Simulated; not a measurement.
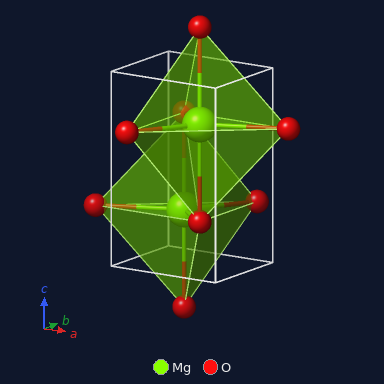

System: MgO, space group P6_3/mmc (No. 194). The picture shows the cell.

Starting cell:
```
CELL_PARAMETERS angstrom
3.48638 0.00000 0.00000
-1.74319 3.01929 0.00000
0.00000 0.00000 4.17804
ATOMIC_POSITIONS crystal
Mg 0.66667 0.33333 0.75000
Mg 0.33333 0.66667 0.25000
O 0.66667 0.33333 0.25000
O 0.33333 0.66667 0.75000
```

How it was computed, with an electronic-structure code: biaxial strain in the xy plane and strain along z of a crystal, fractional coordinates fixed, by plane-wave density functional theory with PAW datasets, free energies less that of the undisturbed cell, pressure positive in compression. Level: PBE, no spin polarisation.

wave cutoff 420 eV; k mesh 6×6×6; occupations Gaussian; smearing width 0.05 eV; k shift (0, 0, 0) (mesh steps); start as given.

What does the calculation give for the map of the energy change and pressure over strain zz and strain xx = yy? The grid: strain zz −0.03, −0.015, 0, 0.015, 0.03 ; strain xx = yy −0.03, −0.015, 0, 0.015, 0.03.

At the origin a neighbouring grid point lies 4.80 meV/atom lower, so the given structure isn't at the minimum of this landscape. The energy change is least, −4.80 meV/atom, at strain zz of 0.015 and strain xx = yy of 0.015, and largest, 70.51 meV/atom, at strain zz of −0.03 and strain xx = yy of −0.03. Near the origin the softest direction lies along strain zz, turned by about 20° so that strain xx = yy takes the opposite sign; the curvature across the valley is 3.1 times that along it. The pressure is least, −6.06 GPa, at strain zz of 0.03 and strain xx = yy of 0.03, and largest, 20.12 GPa, at strain zz of −0.03 and strain xx = yy of −0.03.

Energy change (meV/atom); rows strain xx = yy, columns strain zz:
|  | −0.03 | −0.015 | 0 | 0.015 | 0.03 |
| --- | --- | --- | --- | --- | --- |
| −0.03 | 70.51 | 52.45 | 39.77 | 31.61 | 27.27 |
| −0.015 | 39.66 | 24.16 | 13.94 | 8.18 | 6.18 |
| 0 | 20.74 | 7.76 | 0.00 | −3.34 | −3.01 |
| 0.015 | 11.94 | 1.49 | −3.81 | −4.80 | −2.15 |
| 0.03 | 11.86 | 3.92 | 1.05 | 2.45 | 7.40 |

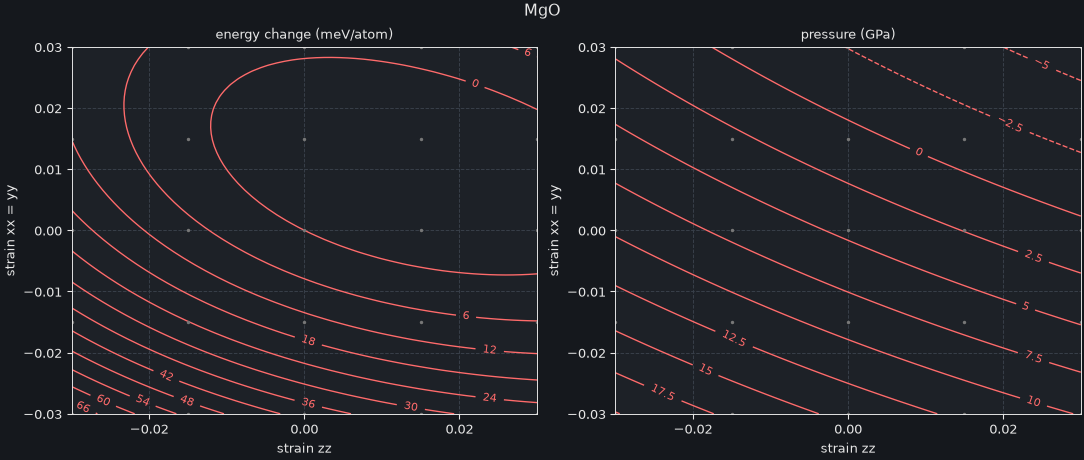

Limits of the calculation: reference crystal is not relaxed.

Time and hardware: 25 of the runs behind this (PBE single point; inputs of 4 atoms) took 1.8 to 3.4 s of wall time each (median 2.5 s), on one thread of Intel Xeon at 2.5 GHz (Skylake/Cascade Lake). Launch command: `dft run input.yaml --threads 1 --pin off --max-ram 2560MiB --backend cpu --events-out ev --progress --plain --runs-dir out`. The hosts were shared with other jobs. The program was a development build.
